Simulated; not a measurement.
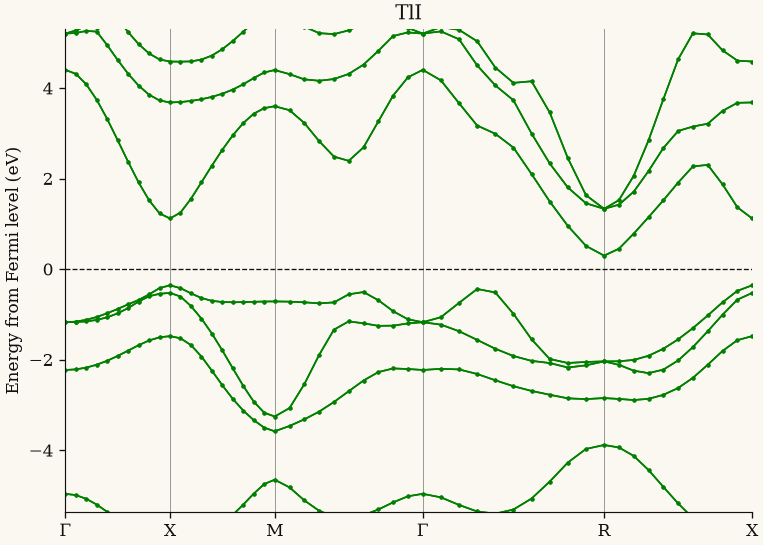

Band structure. Energies are counted from the Fermi level.

The input:

```yaml
crystal:
  lattice:
    - [4.198, 0.0, 0.0]
    - [0.0, 4.198, 0.0]
    - [0.0, 0.0, 4.198]
  atoms:
    - { symbol: Tl, position: [0.0, 0.0, 0.0] }
    - { symbol: I, position: [0.5, 0.5, 0.5] }
kpoints:
  mp_grid: { grid: [4, 4, 4] }
  band_path:
    path:
      - [0.0, 0.0, 0.0]
      - [0.0, 0.5, 0.0]
      - [0.5, 0.5, 0.0]
      - [0.0, 0.0, 0.0]
      - [0.5, 0.5, 0.5]
      - [0.0, 0.5, 0.0]
    npoints: 10
scf:
  occupations: { method: fermi_dirac, width: 0.05 }
hamiltonian:
  xc: pbesol
  pseudopotentials: { kind: all_electron, lapw: { basis_error: 0.001 } }
magnetization:
  noncollinear: true
  spin_orbit: true
output:
  forces: true
  stress: true
  eigenvalues: true
```

System: CsCl-type TlI, space group Pm-3m, 2 atoms in the cell.

Level of theory: PBEsol, all-electron LAPW, relativistic spinors, spin-orbit coupling, no magnetisation, 4×4×4 k mesh, Fermi-Dirac smearing of 0.05 eV.

Read off the fundamental gap and say whether it is direct.

Answer. The material is gapped. The gap along this path is 0.66 eV and indirect, from the valence-band top at X to the conduction-band bottom at R; the smallest direct gap is 1.48 eV, at X.

How much do the top valence band and the lowest conduction band disperse along the path?

Answer. The top valence band spans 1.7 eV and the lowest conduction band 4.1 eV.

What are the direct gaps at X, R and M?

Answer. The direct gaps are 1.48 eV at X, 2.33 eV at R and 4.31 eV at M.

LDA, GGA and most meta-GGA functionals understate gaps.

Timing: the PBEsol band structure with spin-orbit coupling behind this (2 atoms in its input) needed 43 s of wall time on one thread of Intel Xeon Platinum 8488C (Sapphire Rapids), with a peak memory of 0.45 GiB. The command was `dft run input.yaml --threads 1 --pin off --max-ram 3072MiB --backend cpu --events-out ev --progress --plain --runs-dir out`. The host was shared, and the program was a development build.
